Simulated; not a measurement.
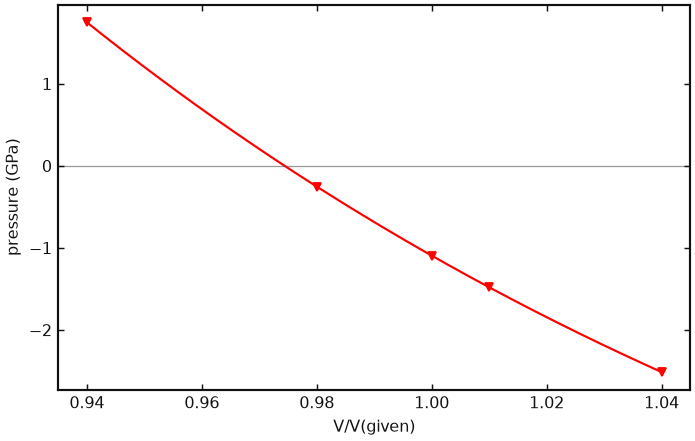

The plot gives the computed pressure against V/V(given) for TlSbTe₂, space group R-3m (No. 166).

Structure:
```xyz
4
Lattice="2.2125 1.2774 7.7677 -2.2125 1.2774 7.7677 0.0000 -2.5548 7.7677" Properties=species:S:1:pos:R:3 pbc="T T T"
Tl    0.0000    0.0000    0.0000
Sb    0.0000    0.0000   11.6515
Te    0.0000    0.0000    5.6626
Te    0.0000    0.0000   17.6404
```

Calculation: periodic Kohn-Sham DFT of a crystal at fixed atoms, scaled to the stated factor times the given cell; pressure positive in compression. Level: PBEsol, no spin-orbit coupling.

method all-electron PAW; relativity scalar; k mesh 9×9×9; occupations Fermi–Dirac; smearing width 0.05 eV; nucleus Gaussian.

V(given) is 32.93 Å³/atom.

From this curve and the settings, what does the calculation give for the largest field gradient Vzz at the same points?

The largest field gradient Vzz rises from −5.002 1e21 V/m² at V/V(given) 0.94 to −4.730 1e21 V/m² at 1.04.

```tsv
V/V(given)	largest field gradient Vzz (1e21 V/m²)
0.94	-5.002
0.98	-4.901
1.00	-4.848
1.01	-4.819
1.04	-4.730
```

Limits of the calculation: field gradient without spin-orbit coupling on heavy atoms; no spin-orbit coupling on heavy atoms; small gap, it may come from the mesh; shape and atomic fractions are frozen while scaling, which makes layered, chain and framework solids too stiff.

Cost: 5 timed runs behind this (inputs of 4 atoms) needed 24 to 54 s of wall time each (median 27 s), on one thread of AMD EPYC 7R43 (Zen 3). Launch command: `dft run input.yaml --threads 1 --pin off --max-ram 4096MiB --backend cpu --events-out ev --progress --plain --runs-dir out`. The hosts were shared with other jobs. The program was a development build.
